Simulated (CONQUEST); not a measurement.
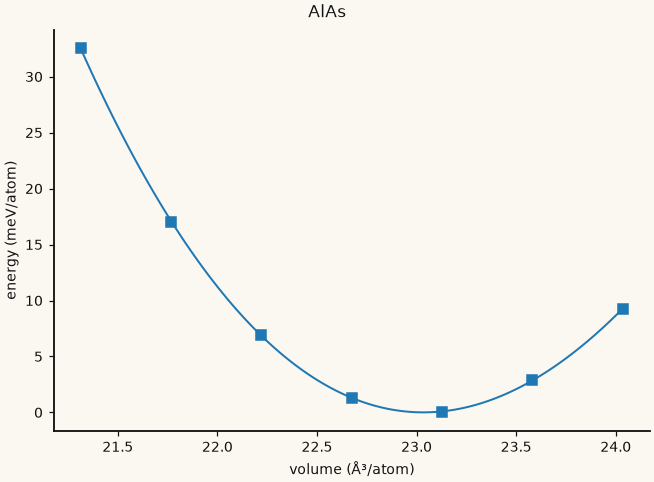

The figure shows the energy against volume for AlAs, space group F-43m (No. 216).

Cell as given: a = 4.003 Å, b = 4.003 Å, c = 5.661 Å, α = 90.00°, β = 90.00°, γ = 90.00°; 4 atoms.

Calculation (CONQUEST 1.3): DFT in numerical atomic orbitals with pseudopotentials, no spin polarisation; energies at scaled volumes of the given cell, shape and fractions fixed, counted from the fit's minimum, third-order Birch-Murnaghan fit. Level: PBEsol.

```
         setting                            value
          k mesh                            7×7×5
     occupations                      Fermi–Dirac
  smearing width                          0.05 eV
      potentials             PseudoDojo NC PBEsol
program settings  basis DZP, grid points 40,40,60
```

This calculation gives: equilibrium volume 23.03 Å³/atom and bulk modulus 72.6 GPa.

Now Al is replaced by B on all its sites, which gives BAs in the same structure. The second calculation uses k mesh 8×8×6. What happens?

The equilibrium volume falls from 23.03 to 13.84 Å³/atom (−40 %) and the bulk modulus rises from 72.6 to 134.1 GPa (+85 %).

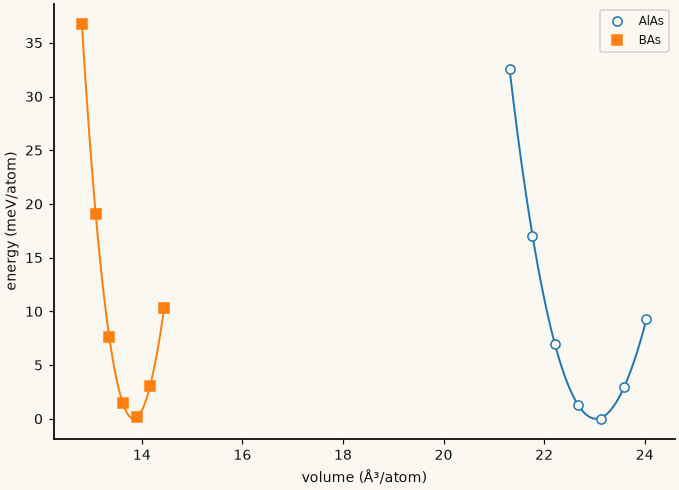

The two results together.

V0 and the bulk modulus come from third-order Birch–Murnaghan fits.

Time and hardware: of two timed runs behind this (PBEsol equation of state), the shorter took 9.5 min of wall time and the longer 16 min, on one thread of Intel Xeon Platinum 8259CL (Skylake/Cascade Lake). The hosts were shared with other jobs.
